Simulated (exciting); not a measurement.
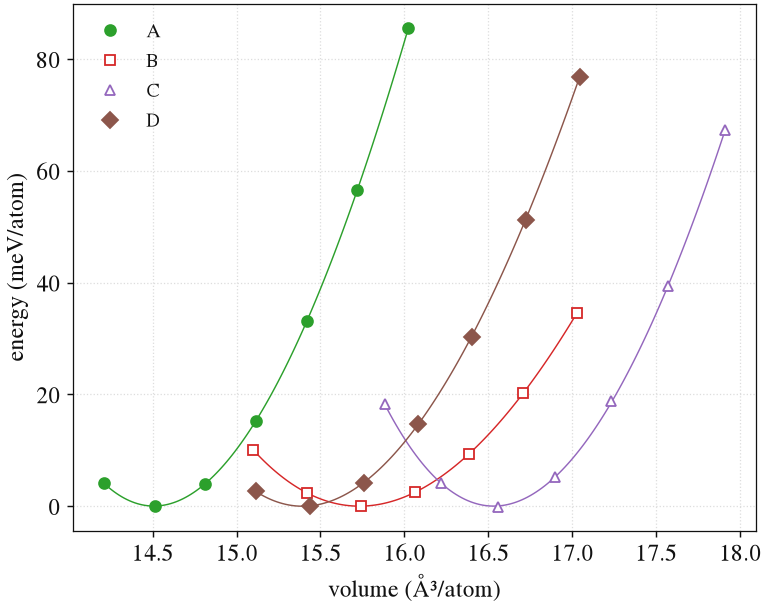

The plot gives the computed energy against volume, with one curve for each compound, for HfRu, TiAl, TiPd and TiRh (all in space group Pm-3m (No. 221)). The labels are replaced by letters.

Computed with exciting sodium: all-electron LAPW DFT, no spin polarisation; energies at scaled volumes of the given cell, shape and fractions fixed, counted from the fit's minimum, third-order Birch-Murnaghan fit. Level: PBEsol.

```tsv
setting	value
occupations	Fermi–Dirac
smearing width	0.05 eV
potentials	all electron LAPW+lo, shipped species files
```

### Which letter stands for which compound?

A: TiRh; B: TiAl; C: HfRu; D: TiPd.

Run times: 28 of the runs behind this (PBEsol equation of state; inputs of 2 atoms) needed 65 s to 2.1 min of wall time each (median 99 s), on one thread of Arm Neoverse V1 or Arm Neoverse V2. The hosts were shared, so the times are rough.
